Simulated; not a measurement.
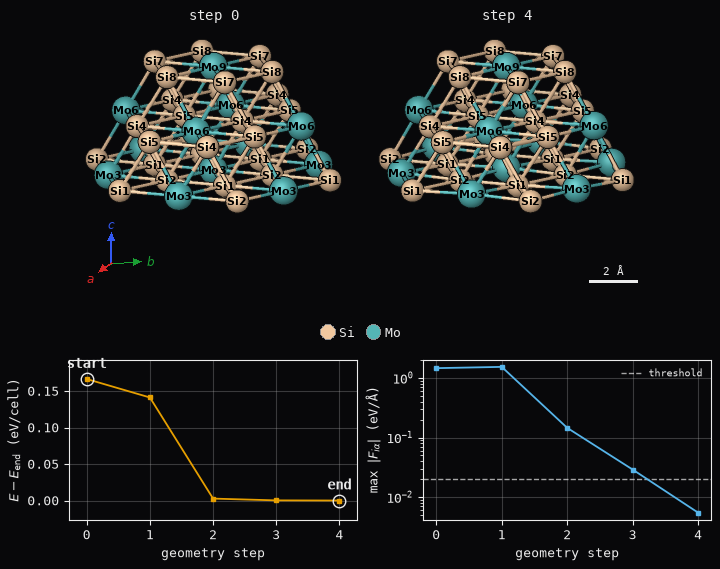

First and last geometry of a relaxation of a slab of composition Si₂Mo (cut from the I4/mmm phase), with the history of the run. A ball-and-stick model of the atoms within 5.8 Å of the atom that moves most (axes of the 2 × 2 repeat of the cell, outlined in the plane, without the vacuum), seen slightly off an axis.

Case: (1 1 0) slab, atoms relaxed. The slab is the (1 1 0) face of Si2Mo.

Level of theory: DFT PBEsol, scalar-relativistic, plane waves, PAW. (plane-wave cutoff 420 eV; k-point mesh 9 × 9 × 1; occupations gaussian; smearing width 0.1 eV; no spin polarisation; dipole correction; atoms relaxed in a fixed cell; force threshold 0.02 eV/Å; at most 60 steps)

### Read the history and describe the run.

It converged. Over 4 geometry steps the energy falls by 0.166 eV per cell of the calculation. Largest force component: 1.5 eV/Å at the start, 0.0055 eV/Å at the end. The largest moves relative to the structure's centre, 0.093 Å, are those of Mo3 and Mo15. Mo3 goes along the normal (+c). Largest moves by element: Mo 0.093 Å, Si 0.017 Å. The cell stays as it was. Near-neighbour distances that change, for instance: Mo3–Si4 2.599 → 2.503 Å, Si1–Si2 2.580 → 2.550 Å, Si7–Si8 2.580 → 2.601 Å, Si1–Mo3 2.621 → 2.637 Å. The run took about 5 core-minutes on a shared host.
